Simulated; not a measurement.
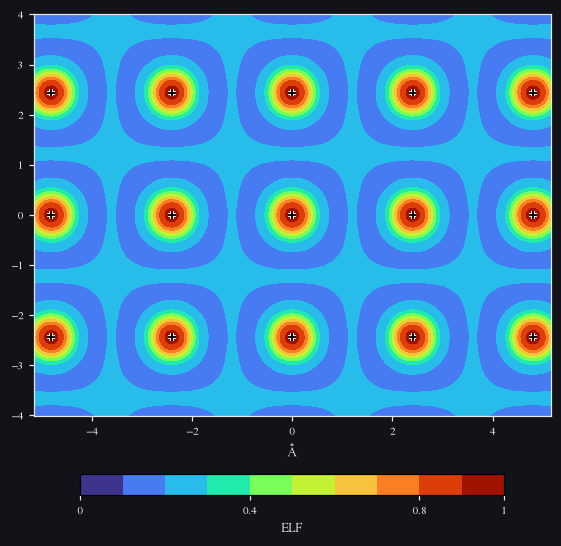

The ELF on a plane through atoms (crosses mark nuclei in the plane).

These are results of Kohn-Sham DFT of a periodic cell, r2SCAN, built-in PAW, not measurements.

Candidates:
A. AlNi, a = 2.82 Å, b = 2.82 Å, c = 2.82 Å, α = 90.00°, β = 90.00°, γ = 90.00°. Space group Pm-3m; computed pressure about 8 GPa in this cell; the program warned that a starting moment wasn't kept; spin-polarised, but the moments vanished.
B. Cu, a = 2.40 Å, b = 7.85 Å, c = 2.44 Å, α = 90.00°, β = 90.00°, γ = 90.00°. Space group Cmcm; a cell that goes back to a database of computed crystals (as listed there, or changed since), not necessarily the ambient phase; computed pressure about 7 GPa in this cell.

> Which system is this?

Candidate B: Cu on the (010) plane of the conventional cell, which holds Cu. Cu–Cu (2.40 Å): the ELF is about 0.20 at the midpoint; no localised pair shows between them.

Time and hardware: of two timed runs behind this (r2SCAN single point; inputs of 2 atoms), the shorter took 3.6 s of wall time and the longer 6 s, on 2 threads of Intel Xeon Platinum 8488C (Sapphire Rapids) or Intel Xeon Platinum 8559C (Emerald Rapids). The hosts were shared, and the program was a development build.
